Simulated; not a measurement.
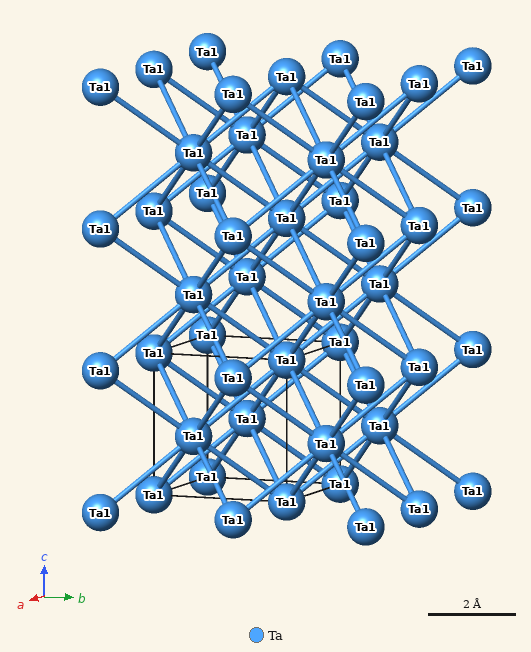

This is a symmetric starting cell of Ta. The picture is a ball-and-stick view of the conventional cell (2 times the calculation's cell), repeated 2 × 2 × 3 with one cell outlined, seen slightly off an axis. Lengths and directions refer to the drawn axes.

The calculation used an electronic-structure code, DFT PBE, scalar-relativistic, plane waves, PAW. Settings: plane-wave cutoff 420 eV; k-point mesh 18 × 18 × 18; occupations gaussian; smearing width 0.1 eV; no spin polarisation.

Now this is done to it. The cell is strained by +12.4 % along [1 −1 1] and −5.6 % across it (volume +0.3 %), the atoms keeping their fractional coordinates. No relaxation follows. The starting cell wasn't computed here and needn't be at equilibrium, so pressure and forces aren't due to the change alone.

Question: What is the effect?

Answer: The pressure is 4.9 GPa (not all of it need come from the change, since the unchanged cell can be under pressure at this level too). The principal stresses (compression positive) are −7.4 GPa along [1 −1 1] and 11.0 GPa across it. All forces vanish by symmetry. Near-neighbour distances before and after: Ta–Ta 2.860 → 2.763 to 3.216 Å. The space group (tolerance 0.01 Å) goes from Im-3m (No. 229) to R-3m (No. 166).

The changed structure in the same view:

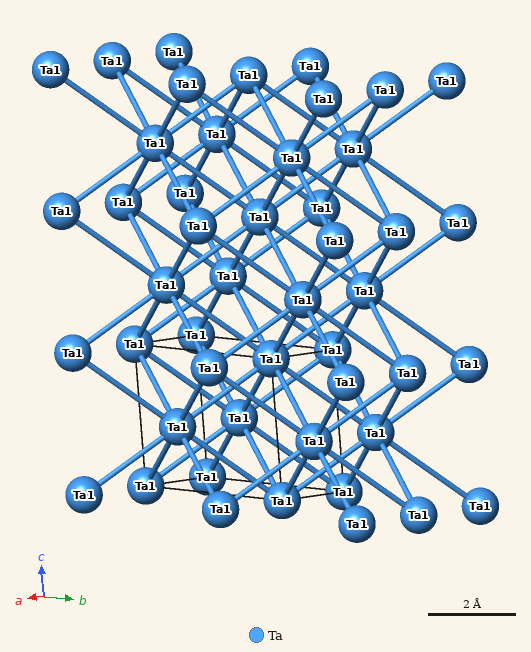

Time and hardware: the PBE single point behind this took 14 s (wall time) on one thread (processor not recorded). Launch command: `dft run input.yaml --threads 1 --pin off --max-ram 1331MiB --backend cpu --events-out ev --progress --plain --runs-dir out`. The program was a development build.
